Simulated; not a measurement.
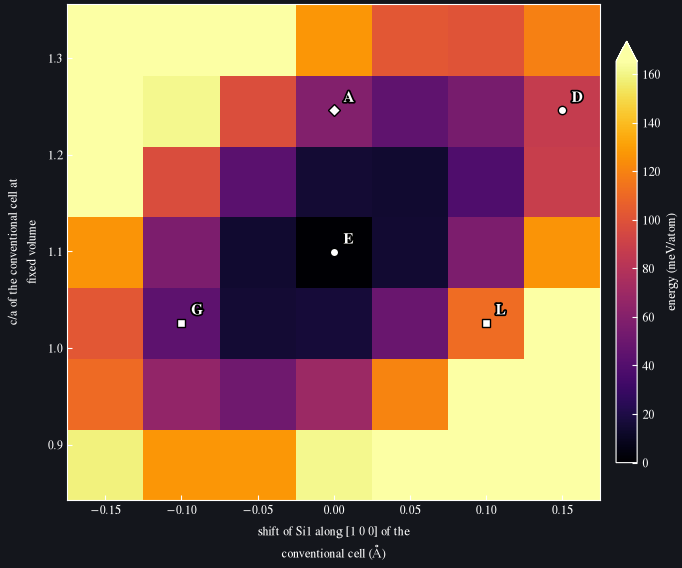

SiO2 (P3_121, No. 152; 9 atoms in the cell). The energy is mapped over a free internal coordinate and the cell. First axis: shift of Si1 along [1 0 0] of the conventional cell, Cartesian (1 0 0), its symmetry partners moved as symmetry demands (measured in the relaxed cell). Second axis: c/a of the conventional cell at fixed volume. Nothing is relaxed (all other coordinates fixed). The scan uses a 7 × 7 grid. Points are written as (first, second). All energies are given in meV/atom relative to the lowest grid point. Computed with DFT PBEsol, scalar-relativistic, plane waves, PAW. Settings: cutoff 520 eV, k-mesh 6×6×4 in the order of the run's cell vectors, gaussian smearing 0.05 eV, no spin polarisation.

The picture shows one coloured cell a grid point, one colour for all values above the top of the scale, lettered points.

Q: What kind of point is each of A, E, L: minimum, saddle, maximum or slope?

A: A: on a slope; E: minimum; L: on a slope. (In these two coordinates alone; a stationary point may lie a little off the grid point.)

Q: Rank the lettered points by energy, lowest first.

A: E (0 meV/atom), G (44 meV/atom), A (59 meV/atom), D (87 meV/atom), L (111 meV/atom).

PAW datasets: the set soft_1.

Timing: the run behind this (9 atoms in its input) took 9.5 min of wall time on 2 threads of Arm Neoverse N1. Command: `dft run input.yaml --threads 2 --pin off --max-ram 4096MiB --backend cpu --events-out ev --progress --plain --runs-dir out`. The host was shared, and the program was a development build.
